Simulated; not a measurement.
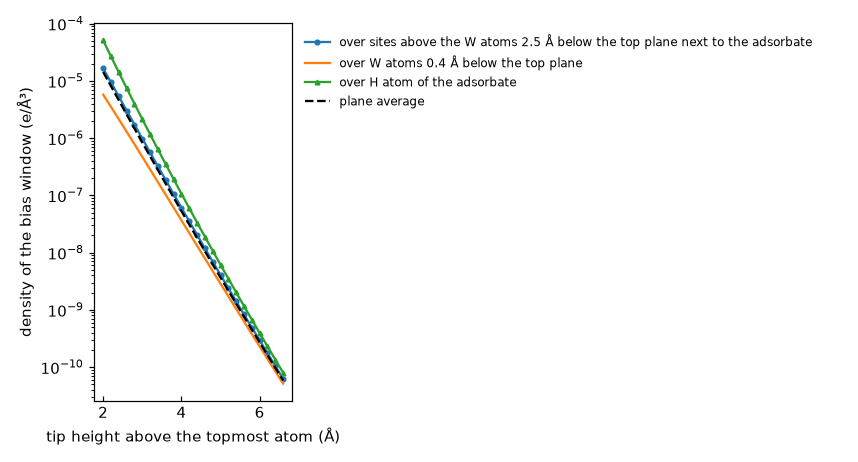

Approach curves over W(111) (Fm-3m bulk, 4 atomic planes (those closer than 0.6 Å count as one), 7 Å) with one adsorbed CH in a 2 × 2 cell at a sample bias of −2.00 V.

The STM signal is simulated in the Tersoff–Hamann approximation. Bias windows are sharp sums over the levels of the k mesh.

Method: DFT PBE, scalar-relativistic, plane waves, PAW. Cutoff 600 eV, 12 × 12 k-points, Gaussian smearing 0.1 eV, dipole correction. The slab is a cut without reconstruction beyond its cell, at the source's lattice constants, with its lower half held fixed and the rest relaxed. The adsorbates repeat every 5.7 Å and interact, so states at the Fermi level and the work function belong to this dense array. This isn't the element's usual bcc form. The adsorbate kept the symmetry of its starting site, so it may sit on a saddle point. No spin polarisation (the relaxation was started with spin and lost its moment; a magnetic state may still lie lower). Spin–orbit coupling is left out; with W it can shift levels and gaps.

```
CELL_PARAMETERS angstrom
5.74171 0.00000 0.00000
-2.87085 4.97246 0.00000
0.00000 0.00000 30.51213
ATOMIC_POSITIONS crystal
W 0.33333 0.16667 0.32774
W 0.33333 0.66667 0.32774
W 0.83333 0.16667 0.32774
W 0.83333 0.66667 0.32774
W 0.16667 0.33333 0.40456
W 0.16667 0.83333 0.40456
W 0.66667 0.33333 0.40456
W 0.66667 0.83333 0.40456
W 0.00477 0.00239 0.47875
W 0.00000 0.50000 0.47657
W 0.49761 0.00239 0.47875
W 0.49761 0.49523 0.47875
W 0.33333 0.16667 0.56186
W 0.33719 0.66860 0.54714
W 0.83140 0.16281 0.54714
W 0.83140 0.66860 0.54714
C 0.33333 0.16667 0.62209
H 0.33333 0.16667 0.65792
```

The last single point, restarted from the relaxation's density, took 9.4 min on 4 threads of Arm Neoverse N1, with other jobs on the host, peak memory 6.3 GiB.

### Estimate the decay constant and the apparent barrier, and compare with the vacuum level, which the run puts 4.57 eV above zero bias.

Near 4 Å the plane average falls as exp(−2.72 z/Å), a factor of 15 per ångström, which gives an apparent barrier of 7.0 eV (0.952 eV Å² times the slope squared). The apparent barrier is well above 4.57 eV. At 4 Å the 0.25 eV of states nearest the highest filled state carry 10 % of the density. The value exceeds even the 6.57 eV between the vacuum level and the deepest states of the window, so their depth alone doesn't explain it. States away from the zone centre decay faster, since their momentum along the surface adds to the barrier, and that may account for the rest.
